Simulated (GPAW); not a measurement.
System: PtS, space group P4_2/mmc, 4 atoms in the cell.

```cif
data_structure
_symmetry_space_group_name_H-M 'P4_2/mmc'
_symmetry_Int_Tables_number 131
_cell_length_a 3.4945
_cell_length_b 3.4945
_cell_length_c 6.1163
_cell_angle_alpha 90.000
_cell_angle_beta 90.000
_cell_angle_gamma 90.000
_cell_volume 74.69
loop_
_atom_site_label
_atom_site_type_symbol
_atom_site_symmetry_multiplicity
_atom_site_Wyckoff_symbol
_atom_site_fract_x
_atom_site_fract_y
_atom_site_fract_z
_atom_site_occupancy
Pt1 Pt 2 c 0.00000 0.50000 0.00000 1
S1 S 2 e 0.00000 0.00000 0.25000 1
```

GPAW 26.7.0; PBEsol, PAW data sets generated in the run's folder for this functional, no spin polarisation, no spin-orbit coupling, 8×8×5 k mesh, 600 eV cutoff, Fermi-Dirac smearing of 0.05 eV.

Predict the main features of the band structure. The path is Γ–X–M–Γ–Z–R–A–Z|X–R|M–A.

The bands leave a gap. The gap along this path is 0.34 eV and direct: both edges lie at M. Two bands meet at the valence-band top at M: it is doubly degenerate (spin aside). The top valence band spans 1.6 eV and the lowest conduction band 3.0 eV. The direct gaps are 1.81 eV at A, 1.66 eV at X and 4.83 eV at Γ.

Spin-orbit coupling is left out, which matters for Pt. LDA, GGA and most meta-GGA functionals understate gaps. The cell comes from a database of computed structures, and whether it is the stable form of this composition wasn't checked.

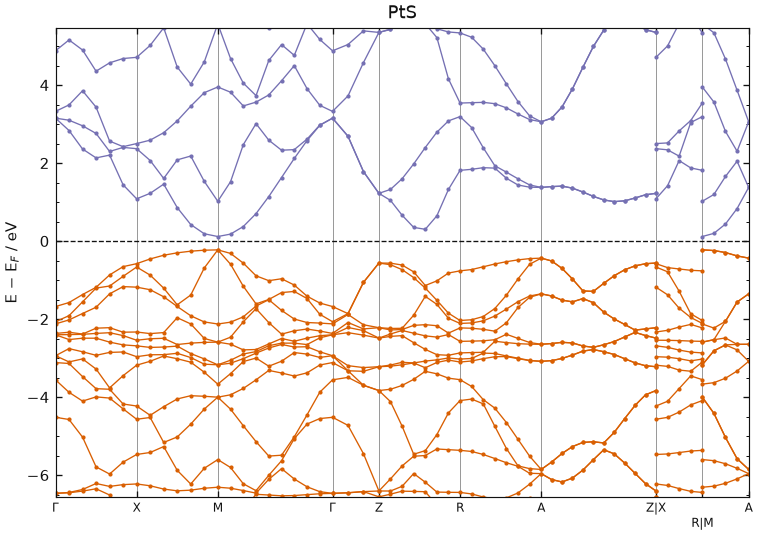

Band structure. Energies are counted from the Fermi level.

Timing: the PBEsol band structure behind this (4 atoms in its input) took 6.6 min (wall time) on one thread of Intel Xeon at 2.5 GHz (Skylake/Cascade Lake). The host was shared with other jobs, which can slow a run.
